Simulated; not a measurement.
Run report: AlRu, geometry relaxation (part 2 of 2)

Continued. System: AlRu (2 atoms in the cell). Method: DFT PBEsol, scalar-relativistic, plane waves, PAW, no spin polarisation; cutoff 420 eV, 16×16×12 k-mesh, Gaussian smearing of 0.1 eV. The structure was made by swapping elements on the sites of another compound; it need not be a known phase. It belongs to a series of runs on one base structure; here: Ti -> Ru on all its sites, cell and atoms relaxed.

Geometry of the input (Å; fractional positions):
```
2.6997  0.0000  0.0000
0.0000  2.6997  0.0000
0.0000  0.0000  3.9038
Ru 0.5000  0.5000  0.5000
Al 0.0000  0.0000  0.0000
```

The program's output, continued
```
relax step   8: F+E_penalty+E_count = -6342.30725485 eV  Δ(F+E_penalty+E_count) = -3.198e-5 eV  max|allowed force component| = 1.022e-28 eV/Å  Δτ_max = 0.0000 Å  P = -0.001 GPa  Ω = 26.310 Å³  energy of the carried Pulay correction = +5.844e-4 eV  (6 SCF iters, dr2 threshold 1.59e-7 eV, accepted)
Basis set: ecut = 420 eV, 485 PW (Γ), exchange–correlation on 40×40×40 points (8 copies of the dense FFT grid, shifted against one another)
Initial wavefunctions: pseudopotential atomic-orbital guess (no wavefunctions were taken with the density)
iter 1 solved again at ethr=8.14e-8 eV; its pass at ethr=3.10e-3 eV (dr2=1.55e-5 eV) is discarded
SCF iter   1: F=—  HF=-6342.312469 eV  |F-HF|=—  |Δ(HF+E_count)|=         —  Δρ=9.34e-4  dr2=1.60e-5  ethr=8.14e-8  ⟨swp⟩=3.0  Hψ=34527  notcnv=0
preconditioner: auto → none  [metal: Δε(μ)=0.012 eV  Ē_g=9.022 eV  σ=0.100 eV  W_gap=0.07  n_scr=6 (ndim 8)  ℏωp=24.0 eV  f_vac=0.000  D(μ)=1.49/eV (n_scr^D=18)]
SCF iter   2: F=—  HF=-6342.312449 eV  |F-HF|=—  |Δ(HF+E_count)|=   2.02e-5  Δρ=4.56e-4  dr2=3.26e-6  ethr=8.14e-8  ⟨swp⟩=2.0  Hψ=7376  notcnv=0
SCF iter   3: F=—  HF=-6342.312462 eV  |F-HF|=—  |Δ(HF+E_count)|=   1.24e-5  Δρ=6.47e-5  dr2=7.86e-8  ethr=1.71e-8  ⟨swp⟩=1.1  Hψ=4788  notcnv=0
SCF iter   4: F=—  HF=-6342.312462 eV  |F-HF|=—  |Δ(HF+E_count)|=   3.61e-7  Δρ=5.70e-6  dr2=2.03e-9  ethr=4.13e-10  ⟨swp⟩=2.7  Hψ=7365  notcnv=0
SCF iter   5: F=—  HF=-6342.312462 eV  |F-HF|=—  |Δ(HF+E_count)|=   1.65e-9  Δρ=1.05e-6  dr2=1.85e-10  ethr=1.07e-11  ⟨swp⟩=2.5  Hψ=7021  notcnv=0
SCF iter   6: F=-6342.312462 eV  HF=-6342.312462 eV  |F-HF|=0.00e0  |Δ(HF+E_count)|=  6.37e-11  Δρ=9.80e-8  dr2=5.61e-13  ethr=1.00e-12  ⟨swp⟩=4.1  Hψ=14517  notcnv=0
SCF 9 converged in 6 iterations: F = -6342.312462 eV  dr2 = 5.61e-13
relax step   9: F+E_penalty+E_count = -6342.31246203 eV  Δ(F+E_penalty+E_count) = -5.207e-3 eV  max|allowed force component| = 6.409e-29 eV/Å  Δτ_max = 0.0000 Å  P = +0.391 GPa  Ω = 26.310 Å³  stress off target by 5.95e-1 GPa  SCF on the basis re-selected at this cell (its energy is not comparable with the rows above)  (6 SCF iters)
basis re-selected at this cell: Δ(F+E_penalty+E_count) = -5.207e-3 eV, ΔP = +0.392 GPa vs the last step (what re-selecting the basis moved, of the pressure what is left beyond the Pulay correction that the steps carried, after the strain that the cell walked since its last selection, with what the two solves' SCF thresholds leave and, on support functions, any second-order correction that the steps lacked; it is no measure of the basis error at this ecutwfc). The dense FFT grid was sized anew with the basis: this SCF ran on 20×20×20 points, the steps before it on 20×20×27, so part of this shift can come from that change (see relax.cell in the input reference). This SCF's stress stands 5.95e-1 GPa from its target on what of the cell is left free (relax.cell.stress_tol is 1.00e-1 GPa) and its largest allowed force component is 6.41e-29 eV/Å (relax.f_tol is 1.00e-2 eV/Å): not within both, so this SCF does not close the relaxation
Crystal: 2 atoms, lattice volume = 26.361 Å³
iter 1 solved again at ethr=1.63e-7 eV; its pass at ethr=3.10e-3 eV (dr2=3.09e-5 eV) is discarded
SCF iter   1: F=—  HF=-6342.312692 eV  |F-HF|=—  |Δ(HF+E_count)|=         —  Δρ=3.67e-4  dr2=2.42e-5  ethr=1.63e-7  ⟨swp⟩=2.0  Hψ=25896  notcnv=0
preconditioner: auto → none  [metal: Δε(μ)=0.006 eV  Ē_g=9.008 eV  σ=0.100 eV  W_gap=0.04  n_scr=6 (ndim 8)  ℏωp=24.0 eV  f_vac=0.000  D(μ)=1.50/eV (n_scr^D=18)]
SCF iter   2: F=—  HF=-6342.312613 eV  |F-HF|=—  |Δ(HF+E_count)|=   7.98e-5  Δρ=1.63e-4  dr2=3.15e-6  ethr=1.27e-7  ⟨swp⟩=1.8  Hψ=5523  notcnv=0
iter 3 did not close the SCF: its close was put off for the readings that it lacked (scf_convergence_deferred on its scf_iter line)
SCF iter   3: F=-6342.312612 eV  HF=-6342.312612 eV  |F-HF|=9.75e-8  |Δ(HF+E_count)|=   7.57e-7  Δρ=2.72e-5  dr2=1.34e-7  ethr=1.66e-8  ⟨swp⟩=1.2  Hψ=4588  notcnv=0
iter 4 did not close the SCF: its close was put off for the readings that it lacked (scf_convergence_deferred on its scf_iter line)
SCF iter   4: F=-6342.312612 eV  HF=-6342.312612 eV  |F-HF|=1.36e-10  |Δ(HF+E_count)|=   3.17e-8  Δρ=3.41e-6  dr2=8.19e-10  ethr=7.07e-10  ⟨swp⟩=2.4  Hψ=6900  notcnv=0
iter 5 did not close the SCF: its close was put off for the readings that it lacked (scf_convergence_deferred on its scf_iter line)
SCF iter   5: F=-6342.312612 eV  HF=-6342.312612 eV  |F-HF|=2.73e-12  |Δ(HF+E_count)|=  1.93e-10  Δρ=6.77e-7  dr2=2.49e-11  ethr=4.31e-12  ⟨swp⟩=2.1  Hψ=6211  notcnv=0
SCF iter   6: F=-6342.312612 eV  HF=-6342.312612 eV  |F-HF|=0.00e0  |Δ(HF+E_count)|=  5.46e-12  Δρ=4.58e-8  dr2=3.73e-13  ethr=1.00e-12  ⟨swp⟩=1.0  Hψ=10188  notcnv=0
SCF 10 converged in 6 iterations: F = -6342.312612 eV  dr2 = 3.73e-13
relax step  10: F+E_penalty+E_count = -6342.31261188 eV  Δ(F+E_penalty+E_count) = -1.498e-4 eV  max|allowed force component| = 6.409e-29 eV/Å  Δτ_max = 0.0000 Å  P = -0.038 GPa  Ω = 26.361 Å³  energy of the carried Pulay correction = -1.643e-5 eV  (6 SCF iters, dr2 threshold 2.00e-7 eV, accepted)
iter 1 solved again at ethr=8.07e-9 eV; its pass at ethr=3.10e-3 eV (dr2=1.53e-6 eV) is discarded
SCF iter   1: F=—  HF=-6342.312704 eV  |F-HF|=—  |Δ(HF+E_count)|=         —  Δρ=5.12e-6  dr2=3.11e-9  ethr=8.07e-9  ⟨swp⟩=3.0  Hψ=35008  notcnv=0
preconditioner: auto → none  [metal: Δε(μ)=0.006 eV  Ē_g=9.007 eV  σ=0.100 eV  W_gap=0.04  n_scr=6 (ndim 8)  ℏωp=24.0 eV  f_vac=0.000  D(μ)=1.50/eV (n_scr^D=18)]
SCF iter   2: F=—  HF=-6342.312629 eV  |F-HF|=—  |Δ(HF+E_count)|=   7.48e-5  Δρ=2.94e-6  dr2=1.03e-9  ethr=1.63e-11  ⟨swp⟩=2.0  Hψ=7412  notcnv=0
SCF iter   3: F=—  HF=-6342.312629 eV  |F-HF|=—  |Δ(HF+E_count)|=  1.09e-11  Δρ=1.86e-6  dr2=3.13e-10  ethr=5.42e-12  ⟨swp⟩=1.0  Hψ=4410  notcnv=0
iter 4 did not close the SCF: its close was put off for the readings that it lacked (scf_convergence_deferred on its scf_iter line)
SCF iter   4: F=-6342.312629 eV  HF=-6342.312629 eV  |F-HF|=2.73e-12  |Δ(HF+E_count)|=  5.64e-11  Δρ=1.72e-7  dr2=4.98e-12  ethr=1.65e-12  ⟨swp⟩=2.5  Hψ=6359  notcnv=0
iter 5 did not close the SCF: its close was put off for the readings that it lacked (scf_convergence_deferred on its scf_iter line)
SCF iter   5: F=-6342.312629 eV  HF=-6342.312629 eV  |F-HF|=2.73e-12  |Δ(HF+E_count)|=  9.09e-13  Δρ=7.20e-8  dr2=1.17e-12  ethr=1.00e-12  ⟨swp⟩=1.0  Hψ=4410  notcnv=0
iter 6 did not close the SCF: its close was put off for the readings that it lacked (scf_convergence_deferred on its scf_iter line)
SCF iter   6: F=-6342.312629 eV  HF=-6342.312629 eV  |F-HF|=2.73e-12  |Δ(HF+E_count)|=  9.09e-13  Δρ=1.72e-8  dr2=7.00e-14  ethr=1.00e-12  ⟨swp⟩=1.0  Hψ=4410  notcnv=0
iter 7 did not close the SCF: its close was put off for the readings that it lacked (scf_convergence_deferred on its scf_iter line)
SCF iter   7: F=-6342.312629 eV  HF=-6342.312629 eV  |F-HF|=0.00e0  |Δ(HF+E_count)|=    0.00e0  Δρ=4.82e-9  dr2=4.88e-15  ethr=1.00e-12  ⟨swp⟩=1.0  Hψ=4410  notcnv=0
SCF iter   8: F=-6342.312629 eV  HF=-6342.312629 eV  |F-HF|=1.82e-12  |Δ(HF+E_count)|=  9.09e-13  Δρ=8.24e-10  dr2=1.46e-16  ethr=1.00e-12  ⟨swp⟩=1.7  Hψ=10469  notcnv=0
SCF 11 converged in 8 iterations: F = -6342.312629 eV  dr2 = 1.46e-16
relax step  11: F+E_penalty+E_count = -6342.31262882 eV  Δ(F+E_penalty+E_count) = -1.694e-5 eV  max|allowed force component| = 3.885e-29 eV/Å  Δτ_max = 0.0000 Å  P = -0.037 GPa  Ω = 26.361 Å³  stress off target by 6.14e-2 GPa  SCF on the basis re-selected at this cell (its energy is not comparable with the rows above)  (8 SCF iters)
```

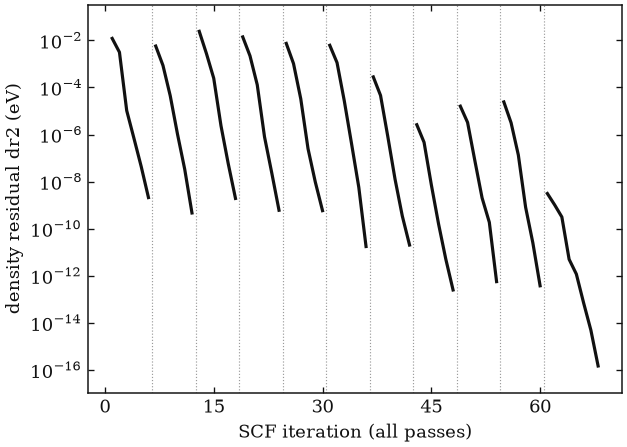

Fig. 1: Convergence of the self-consistent field: density residual dr2 against the SCF iteration. The dotted lines part the SCF passes of the relaxation: geometry steps, rejected trials and re-solves on a re-selected basis. The 11 passes take 6 to 8 iterations each, 68 in all.

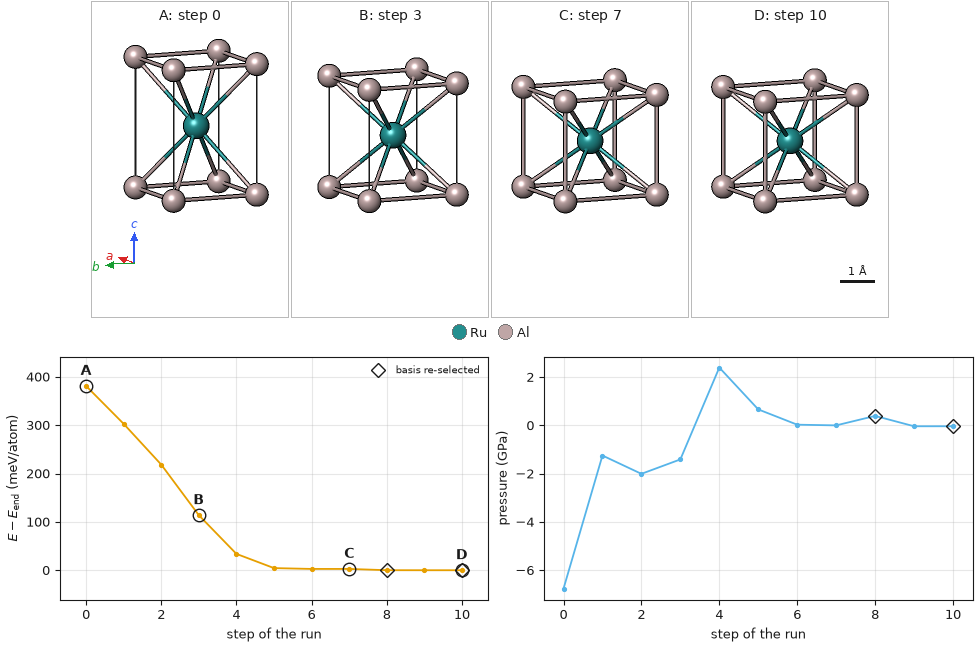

Fig. 2: Frames of the relaxation (ball-and-stick view of the cell of the calculation, seen at an oblique angle) above the curves, on which the letters mark them (the first geometry is step 0 here and step 1 in the log).

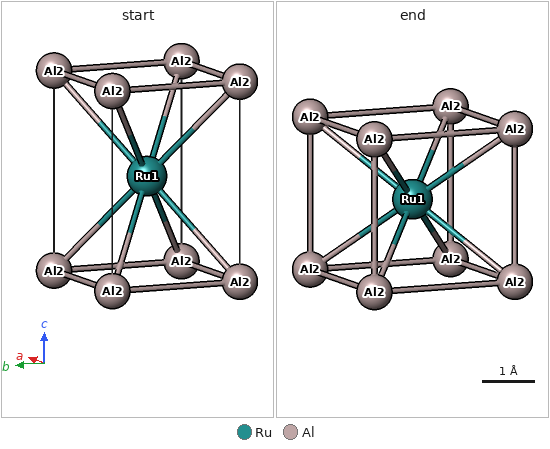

Fig. 3: Before (left) and after (right) the relaxation, at one scale (ball-and-stick view of the cell of the calculation, seen at an oblique angle). The atoms keep their places relative to the cell (all moves are under 0.005 Å). The drawn cell changes as follows: a = b 2.700 → 2.974 Å (+10.2 %), c 3.904 → 2.980 Å (−23.7 %); the volume changes by −7.3 %. Among the contacts that change: Ru1–Ru1 3.904 → 2.980 Å, Al2–Al2 3.904 → 2.980 Å, Ru1–Al2 2.730 → 2.577 Å. New near contacts form: Ru1–Ru1 (3.90 → 2.98 Å). The space group (tolerance 0.01 Å) goes from P4/mmm (No. 123) to Pm-3m (No. 221). The energy falls by 381 meV per atom in 8 geometry steps. All forces vanish by symmetry, so only the cell relaxes. Pressure: −6.76 GPa at the start and −0.04 GPa at the end. The energy change given includes the shifts at the re-selections in mid-walk, which come without any move. A last SCF at the same geometry on a re-selected plane-wave basis shifts the energy by next to nothing (0.0 meV per atom). (Atoms are counted from 1 in the order of the input.)

```
basis re-selected at this cell: Δ(F+E_penalty+E_count) = -1.694e-5 eV, ΔP = +0.000 GPa vs the last step (what re-selecting the basis moved, of the pressure what is left beyond the Pulay correction that the steps carried, after the strain that the cell walked since its last selection, with what the two solves' SCF thresholds leave and, on support functions, any second-order correction that the steps lacked; it is no measure of the basis error at this ecutwfc). This SCF's stress stands 6.14e-2 GPa from its target on what of the cell is left free (relax.cell.stress_tol is 1.00e-1 GPa) and its largest allowed force component is 3.89e-29 eV/Å (relax.f_tol is 1.00e-2 eV/Å): within both
SCF converged after 8 iterations
Free energy (F): -6342.312629 eV
Harris-Foulkes:  -6342.312629 eV  (|F-HF|=1.82e-12)
Internal energy: -6342.305141 eV  (E = F + TS)
E sigma→0 (E₀):  -6342.308885 eV
Entropy (-TS):   -0.007488 eV (-3.744 meV/atom)
Fermi energy:    16.306112 eV
--- Per-component energies (eV) ---
  E_band       = -116.573958
  E_kinetic    = 543.862558
  E_local      = -1784.195589  (includes V_loc(G=0)·N_el)
  E_nonlocal   = 356.644273
  E_hartree    = 632.739122
  E_xc         = -231.031161
  E_vxc        = -270.640197  (∫ρ·V_xc dr)
  E_paw        = -3855.421997  (= ΣΔE_a)
  E_vpaw       = -227.723056  (= ΣTr[D̂ρ^β])
  E_aug_tail   = -0.000192  (compensation charges beyond the density's cutoff)
  E_ewald      = -2005.174589
  E_core_change = 0.272435  (= ΣΔE_core)
  E_smearing   = -0.007488  (= −TS)
  E_closure    = -0.000000  (closes the sum)
  Σ components = -6342.312629   (vs F -6342.312629, Δ=0.00e0)
--- Forces (eV/Å), atoms counted from 1 ---
  atom   1  Ru    -0.00000000     0.00000000     0.00000000
  atom   2  Al    -0.00000000    -0.00000000     0.00000000
  max |Σ_I F_I| component: 7.38e-29 eV/Å
--- Stress (GPa, compression-positive) ---
       -0.025070       0.000000       0.000000
        0.000000      -0.025070       0.000000
        0.000000       0.000000      -0.061379
  P = ⅓ Tr σ = -0.0372 GPa (-0.372 kbar)
--- Band table (eV; the first three rows and the last of 315) ---
  k-point 0: bands = ["-55.4334", "-25.4056", "-25.4056", "-25.3987", "6.5325", "12.6137", "12.6229", "16.4878", "16.4878", "16.4945", "22.3943", "22.4566", "22.4566", "27.3376"]
  k-point 1: bands = ["-55.4323", "-25.4137", "-25.4044", "-25.4044", "6.6671", "12.6611", "12.6702", "16.3193", "16.3193", "16.5112", "21.7657", "22.7259", "22.7259", "27.0266"]
  k-point 2: bands = ["-55.4292", "-25.4545", "-25.4010", "-25.4010", "7.0623", "12.7599", "12.7947", "15.9116", "15.9116", "16.5574", "20.5366", "23.4368", "23.4368", "26.2555"]
  k-point 314: bands = ["-55.3835", "-25.5781", "-25.5781", "-25.5663", "11.5709", "11.5817", "11.5817", "17.9565", "17.9605", "18.9876", "20.4304", "20.4304", "20.4312", "25.0031"]
--- Relaxed structure (9 steps of the walk, 9 accepted, 2 SCFs on fresh bases) ---
  F+E_penalty+E_count = -6342.31262882 eV   max|allowed force component| = 3.885e-29 eV/Å   (the final SCF, on the basis selected at the relaxed cell)
  cell:  # Å, volume = 26.3613 Å³
    - [2.974217120624036, -1.3944374091070081e-33, 0.0]
    - [-1.3944374091070081e-33, 2.974217120624036, 0.0]
    - [0.0, 0.0, 2.980034239976188]
  atoms:
    - { symbol: Ru, position: [0.49999999999999994, 0.49999999999999994, 0.49999999999999994] }
    - { symbol: Al, position: [1.5605521282105025e-35, 1.3376161098947165e-35, 0.0] }
```

Trajectory as extended XYZ (Å, eV, eV/Å), 11 frames, from step=1 to step=11
```
2
Lattice="2.6997 0.0000 0.0000 0.0000 2.6997 0.0000 0.0000 0.0000 3.9038" Properties=species:S:1:pos:R:3:forces:R:3 step=1 energy=-6341.55073 pressure_GPa=-6.76
Ru    1.3498    1.3498    1.9519    0.0000   0.0000   0.0000
Al    0.0000    0.0000    0.0000    0.0000   0.0000   0.0000
2
Lattice="2.7191 0.0000 0.0000 0.0000 2.7191 0.0000 0.0000 0.0000 3.7101" Properties=species:S:1:pos:R:3:forces:R:3 step=2 energy=-6341.70731 pressure_GPa=-1.25
Ru    1.3596    1.3596    1.8551    0.0000   0.0000   0.0000
Al    0.0000    0.0000    0.0000    0.0000   0.0000   0.0000
2
Lattice="2.7823 0.0000 0.0000 0.0000 2.7823 0.0000 0.0000 0.0000 3.5185" Properties=species:S:1:pos:R:3:forces:R:3 step=3 energy=-6341.87593 pressure_GPa=-2.01
Ru    1.3912    1.3912    1.7592    0.0000   0.0000   0.0000
Al    0.0000    0.0000    0.0000    0.0000   0.0000   0.0000
2
Lattice="2.8394 0.0000 0.0000 0.0000 2.8394 0.0000 0.0000 0.0000 3.3283" Properties=species:S:1:pos:R:3:forces:R:3 step=4 energy=-6342.08517 pressure_GPa=-1.41
Ru    1.4197    1.4197    1.6641    0.0000   0.0000   0.0000
Al    0.0000    0.0000    0.0000    0.0000   0.0000   0.0000
2
Lattice="2.8873 0.0000 0.0000 0.0000 2.8873 0.0000 0.0000 0.0000 3.1365" Properties=species:S:1:pos:R:3:forces:R:3 step=5 energy=-6342.24503 pressure_GPa=2.39
Ru    1.4436    1.4436    1.5683    0.0000   0.0000   0.0000
Al    0.0000    0.0000    0.0000    0.0000   0.0000   0.0000
2
Lattice="2.9836 0.0000 0.0000 0.0000 2.9836 0.0000 0.0000 0.0000 2.9462" Properties=species:S:1:pos:R:3:forces:R:3 step=6 energy=-6342.30382 pressure_GPa=0.66
Ru    1.4918    1.4918    1.4731    0.0000   0.0000   0.0000
Al    0.0000    0.0000    0.0000    0.0000   0.0000   0.0000
2
Lattice="2.9708 0.0000 0.0000 0.0000 2.9708 0.0000 0.0000 0.0000 2.9807" Properties=species:S:1:pos:R:3:forces:R:3 step=7 energy=-6342.30722 pressure_GPa=0.03
Ru    1.4854    1.4854    1.4904    0.0000   0.0000   0.0000
Al    0.0000    0.0000    0.0000    0.0000   0.0000   0.0000
2
Lattice="2.9692 0.0000 0.0000 0.0000 2.9692 0.0000 0.0000 0.0000 2.9843" Properties=species:S:1:pos:R:3:forces:R:3 step=8 energy=-6342.30725 pressure_GPa=-0.00
Ru    1.4846    1.4846    1.4922    0.0000   0.0000   0.0000
Al    0.0000    0.0000    0.0000    0.0000   0.0000   0.0000
2
Lattice="2.9692 0.0000 0.0000 0.0000 2.9692 0.0000 0.0000 0.0000 2.9843" Properties=species:S:1:pos:R:3:forces:R:3 step=9 energy=-6342.31246 pressure_GPa=0.39
Ru    1.4846    1.4846    1.4922    0.0000   0.0000   0.0000
Al    0.0000    0.0000    0.0000    0.0000   0.0000   0.0000
2
Lattice="2.9742 0.0000 0.0000 0.0000 2.9742 0.0000 0.0000 0.0000 2.9800" Properties=species:S:1:pos:R:3:forces:R:3 step=10 energy=-6342.31261 pressure_GPa=-0.04
Ru    1.4871    1.4871    1.4900    0.0000   0.0000   0.0000
Al    0.0000    0.0000    0.0000    0.0000   0.0000   0.0000
2
Lattice="2.9742 0.0000 0.0000 0.0000 2.9742 0.0000 0.0000 0.0000 2.9800" Properties=species:S:1:pos:R:3:forces:R:3 step=11 energy=-6342.31263 pressure_GPa=-0.04
Ru    1.4871    1.4871    1.4900    0.0000   0.0000   0.0000
Al    0.0000    0.0000    0.0000    0.0000   0.0000   0.0000
```

Key numbers

| quantity | value |
| --- | --- |
| outcome | converged |
| space group (tolerance 0.01 Å) | P4/mmm (123) → Pm-3m (221) |
| electrons treated | 19 |
| free energy | −6342.3126 eV |
| Fermi energy | 16.306 eV |
| gap on the k-point mesh | none (metallic) |
| pressure | −0.04 GPa |
| final volume | 26.36 Å³ |
| largest force (length of the vector) at the end | under 0.001 eV/Å |
| final cell | a = 2.974 Å, b = 2.974 Å, c = 2.980 Å, α = 90.00°, β = 90.00°, γ = 90.00° |
| wall time | 75 s |
| peak memory | 0.48 GiB |

Hardware used: one thread of Intel Xeon Platinum 8259CL (Skylake/Cascade Lake). The host was shared with other jobs. The program was a development build.
